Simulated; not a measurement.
**Se: 8 runs along one coordinate**

System: Se (P3₂21, 3 atoms in the cell).
Method: DFT, LDA, all-electron LAPW, scalar-relativistic, no spin polarisation.

The 8 runs differ only in the geometry, by an even scaling of the cell at fixed fractional positions. The structure derives from an entry of the Crystallography Open Database.

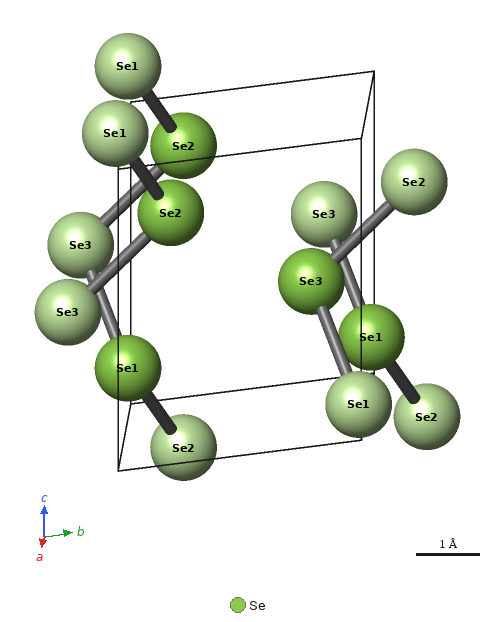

Figure 1. The structure of run 5 (ball-and-stick view of the cell of the calculation, seen at an oblique angle; neighbours outside the cell are drawn fainter; atoms are numbered from 1 in the order of the input).

**Input of run 5**
```yaml
crystal:
  lattice:
    - [4.3696387861, 0.0, 0.0]
    - [-2.1848193931, 3.7842181942, 0.0]
    - [0.0, 0.0, 4.9658934763]
  atoms:
    - { symbol: Se, position: [0.217, 0.0, 0.1666666667] }
    - { symbol: Se, position: [0.0, 0.217, 0.8333333333] }
    - { symbol: Se, position: [0.783, 0.783, 0.5] }
kpoints:
  mp_grid: { grid: [8, 8, 6] }
  band_path:
    path:
      - [0.0, 0.0, 0.0]
      - [0.5, 0.0, 0.0]
      - [0.3333333333, 0.3333333333, 0.0]
      - [0.0, 0.0, 0.0]
      - [0.0, 0.0, 0.5]
      - [0.5, 0.0, 0.5]
      - [0.3333333333, 0.3333333333, 0.5]
      - [0.0, 0.0, 0.5]
      - [0.5, 0.0, 0.5]
    npoints: 5
scf:
  occupations: { method: fermi_dirac, width: 0.03 }
hamiltonian:
  xc: lda
  pseudopotentials: { kind: all_electron, lapw: { basis_error: 0.0005 } }
output:
  forces: true
  stress: true
  eigenvalues: true
```

Command:
```bash
dft run input.yaml --threads 1 --pin off --max-ram 6144MiB --backend cpu --events-out ev --progress --plain --runs-dir out
```

Lattice vectors (Å) and fractional positions of run 5:
```
   4.369639    0.000000    0.000000
  -2.184819    3.784218    0.000000
   0.000000    0.000000    4.965893
Se  0.217000  0.000000  0.166667
Se  0.000000  0.217000  0.833333
Se  0.783000  0.783000  0.500000
```

Run 2 differs from it as follows:
```diff
-    - [4.3696387861, 0.0, 0.0]
-    - [-2.1848193931, 3.7842181942, 0.0]
-    - [0.0, 0.0, 4.9658934763]
+    - [4.2963088179, 0.0, 0.0]
+    - [-2.1481544089, 3.7207125788, 0.0]
+    - [0.0, 0.0, 4.8825573405]
```

**Results, with one run withheld**

| run | volume per atom (Å³) | free energy per atom, from the lowest run given (meV) | pressure (GPa) |
| --- | --- | --- | --- |
| 1 | 25.474 | 37.83 | 5.80 |
| 2 | 26.016 | ? | ? |
| 3 | 26.558 | 9.45 | 2.70 |
| 4 | 26.829 | 5.47 | 2.02 |
| 5 | 27.371 | 0.80 | 0.77 |
| 6 | 27.642 | 0.00 | 0.19 |
| 7 | 28.184 | 1.22 | −0.88 |
| 8 | 28.726 | 5.87 | −1.85 |

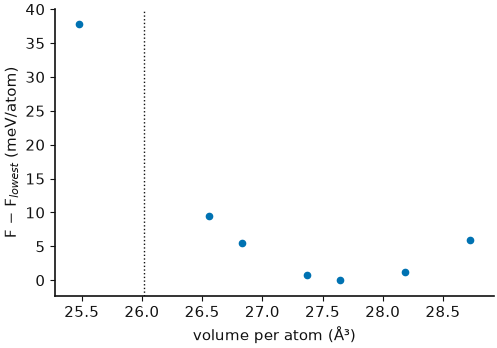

Figure 2. Free energy per atom of the runs given; the dotted line marks run 2.

Estimate the energy of run 2 from the others.

A cubic polynomial in V^(−2/3) (the Birch–Murnaghan form), fitted to the 7 runs given, misses them by under 0.01 meV per atom. With x = V^(−2/3) − 0.11050 Å⁻², it reads F = 1.6488 + 2515.3 x + 9.3342e+05 x² + 1.6472e+06 x³ (meV per atom). At run 2 it gives 21.02 meV per atom, and the run itself gives 21.02. The slope of the fit gives a pressure −dF/dV of 4.17 GPa there, and the run prints 4.17 GPa. The fit has its minimum at 27.732 Å³ per atom, where V d²F/dV² gives 56.7 GPa. Cell shape and fractional positions are held, so this is the stiffness under even scaling; the relaxed bulk modulus wasn't computed and can be far lower in a crystal of layers, chains or molecules like this one.

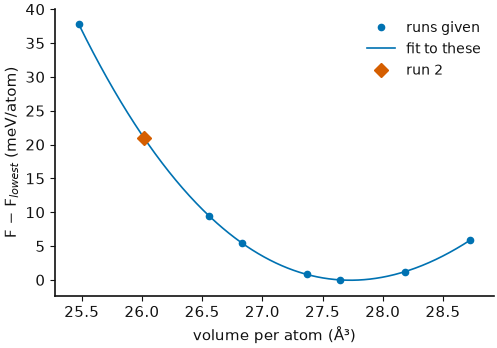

Figure 3. The fit and the withheld run.

**Output, shortened to warnings, some set-up lines, iterations and results (run 2)**
```
Basis set: ecut = 387.68533801581907 eV, 1347 PW (Γ), exchange–correlation at level 2
Symmetry: 6 space group operations
k-points: 50 of 384 (time reversal used)
Initial density: superposition of atomic densities (chi_scale 0.1, normalization cell)
[...]
SCF iter   1: F=—  HF=-198119.741269 eV  |F-HF|=—  |Δ(HF+E_count)|=         —  Δρ=2.17e-2  dr2=2.50e-1  ethr=3.48e-4  ⟨swp⟩=2.6  Hψ=13722  notcnv=0
SCF iter   2: F=—  HF=-198119.656019 eV  |F-HF|=—  |Δ(HF+E_count)|=   8.53e-2  Δρ=1.19e-2  dr2=8.03e-2  ethr=3.47e-4  ⟨swp⟩=2.0  Hψ=6350  notcnv=0
SCF iter   3: F=—  HF=-198119.630814 eV  |F-HF|=—  |Δ(HF+E_count)|=   2.52e-2  Δρ=1.70e-3  dr2=2.09e-3  ethr=2.92e-6  ⟨swp⟩=2.0  Hψ=10800  notcnv=0
SCF iter   4: F=—  HF=-198119.632437 eV  |F-HF|=—  |Δ(HF+E_count)|=         —  Δρ=4.70e-4  dr2=2.27e-4  ethr=2.91e-6  ⟨swp⟩=2.0  Hψ=5950  notcnv=0
SCF iter   5: F=—  HF=-198119.632170 eV  |F-HF|=—  |Δ(HF+E_count)|=   2.67e-4  Δρ=1.67e-4  dr2=2.61e-5  ethr=3.15e-7  ⟨swp⟩=2.0  Hψ=5950  notcnv=0
SCF iter   6: F=—  HF=-198119.632168 eV  |F-HF|=—  |Δ(HF+E_count)|=   2.02e-6  Δρ=5.24e-5  dr2=2.89e-6  ethr=3.63e-8  ⟨swp⟩=2.0  Hψ=5950  notcnv=0
SCF iter   7: F=—  HF=-198119.632166 eV  |F-HF|=—  |Δ(HF+E_count)|=   1.79e-6  Δρ=2.86e-5  dr2=7.21e-7  ethr=4.01e-9  ⟨swp⟩=2.0  Hψ=5950  notcnv=0
SCF iter   8: F=-198119.632166 eV  HF=-198119.632166 eV  |F-HF|=2.71e-9  |Δ(HF+E_count)|=   3.60e-7  Δρ=5.00e-6  dr2=2.49e-8  ethr=1.00e-9  ⟨swp⟩=2.9  Hψ=6053  notcnv=0
SCF 1 converged in 8 iterations: F = -198119.632166 eV  dr2 = 2.49e-8
NSCF: frozen V_eff on 41 k-points
SCF converged after 8 iterations
Free energy (F): -198119.632166 eV
Harris-Foulkes:  -198119.632166 eV  (|F-HF|=2.71e-9)
Internal energy: -198119.632166 eV  (E = F + TS)
E sigma→0 (E₀):  -198119.632166 eV
Fermi energy:    8.400330 eV
--- Per-component energies (eV) ---
  E_band       = -4905.017180
  E_kinetic    = 202749.519839
  E_xc         = -6925.204868
  E_electrostatic = -393943.947138  (all electrons and nuclei)
  E_smearing   = -0.000000  (= −TS)
  E_closure    = 0.000000  (closes the sum)
  E_atoms      = -198107.404742  (free atoms, spherical and without spin; not in F)
  Σ components = -198119.632166   (vs F -198119.632166, Δ=0.00e0)
  Basis errors (estimates in eV, not in F): energy 2.5e-4 per atom: plane waves 2.3e-4 (1.3e-4 summed), levels above the bands 1.6e-121, relativity 6.3e-9, radial functions 1.8e-5, core shells 1.9e-9; eigenvalues (radial functions only) 2.8e-7; not estimated: angular momenta, meshes, grids; target …
--- Forces (eV/Å), atoms counted from 1 ---
  atom   1  Se     1.42817272    -0.00000000     0.00000000
  atom   2  Se    -0.71408636     1.23683386     0.00000000
  atom   3  Se    -0.71408636    -1.23683386    -0.00000000
  max |Σ_I F_I| component: 2.22e-16 eV/Å
--- Stress (GPa, compression-positive) ---
        2.842293      -0.000000       0.000000
        0.000000       2.842293       0.000000
        0.000000       0.000000       6.822479
  P = ⅓ Tr σ = 4.1690 GPa (41.690 kbar)
```

Cost: 8 timed runs behind this (inputs of 3 atoms) took 2 to 2.1 min of wall time each (median 2 min), on one thread of Arm Neoverse V2. The hosts were shared, and the program was a development build.
